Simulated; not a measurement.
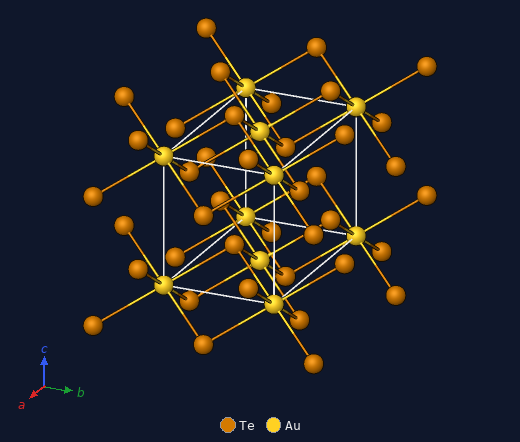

Te2Au, space group C2/m (No. 12), a = 7.189 Å, b = 4.407 Å, c = 5.069 Å, α = 90.00°, β = 90.04°, γ = 90.00°

```
site  Wyckoff       x       y       z
  Te       4i  0.6884  0.0000  0.7122
  Au       2a  0.0000  0.0000  0.0000
```

Origin: a calculation's input that goes back to an entry of the Crystallography Open Database (an earlier step may have relaxed or displaced it).

How is the cell volume shared among the sites in a plain Voronoi partition?

Answer.
| site | faces above 1 % of the sphere | volume (Å³) | solid angle by neighbour (%) |
| --- | --- | --- | --- |
| Te | 9 | 28.21 | Te 50 Au 50 |
| Au | 6 | 23.88 | Te 100 |

Weighted by multiplicity the volumes add up to the cell volume, 160.6 Å³.

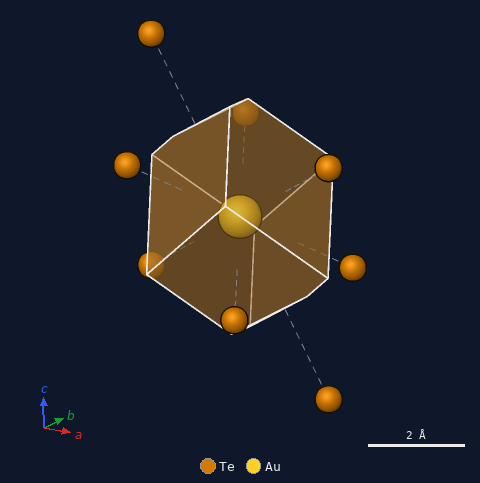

The computed Voronoi cell of Au, with the neighbours that bound it.

The calculation behind this (3 atoms in its input) took 4.1 min on one thread (processor not recorded). The program was a development build.
